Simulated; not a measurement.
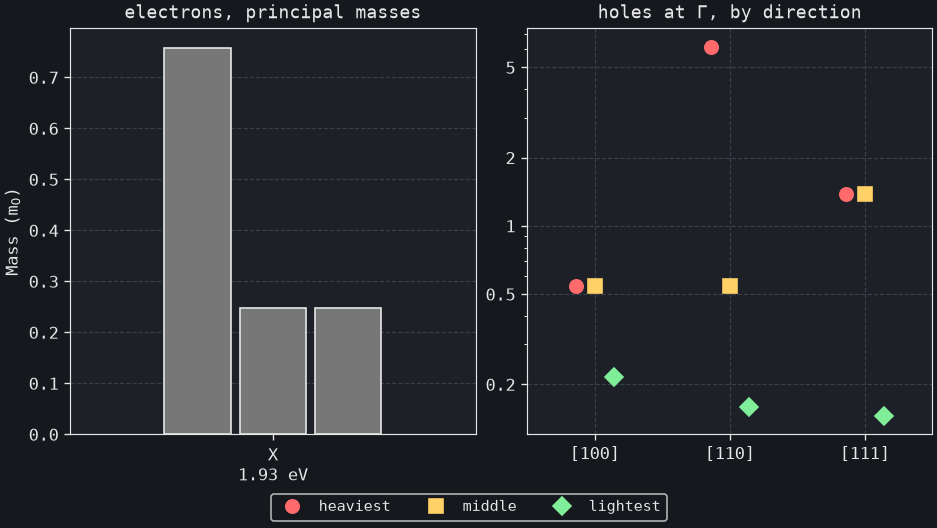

Effective masses at the band extrema of zincblende AlP, space group F-43m, 2 atoms in the primitive cell, in a cell relaxed beforehand (cubic a = 5.478 Å), in units of the free-electron mass, from finite differences of the levels. Left, the three principal masses of each conduction valley, with its energy above the valence top; right, the masses of the bands that meet at the valence top.

Level of theory: r2SCAN, built-in PAW set, no spin polarisation, no spin-orbit coupling, 8×8×8 k mesh, 500 eV cutoff.

Question: What are the masses of the lowest valley?

Answer: It lies at X, 1.93 eV above the valence top, with one mass of 0.758 and two of 0.248. Its 3 equivalent valleys give a density-of-states mass N^(2/3) (m1 m2 m3)^(1/3) = 0.75, and averaged over them a conductivity mass 3/(1/m1 + 1/m2 + 1/m3) = 0.32.

Question: How do the hole masses depend on direction?

Answer: Along [100] 0.542, 0.542 and 0.216; along [110] 6.17, 0.542 and 0.158; along [111] 1.38, 1.38 and 0.145.

The PAW data sets were made with another functional. LDA, GGA and most meta-GGA functionals understate gaps. Without spin-orbit coupling the bands that meet at the top aren't the heavy and light holes of experiment. An understated gap makes light masses too light.

Cost: the run behind this (2 atoms in its input) needed 2.8 s of wall time on one thread of Intel Xeon 6975P-C (Granite Rapids), with a peak memory of 0.38 GiB. The command was `dft run input.yaml --threads 1 --pin off --max-ram 3072MiB --backend cpu --events-out ev --progress --plain --runs-dir out`. The host was shared with other jobs. The program was a development build.
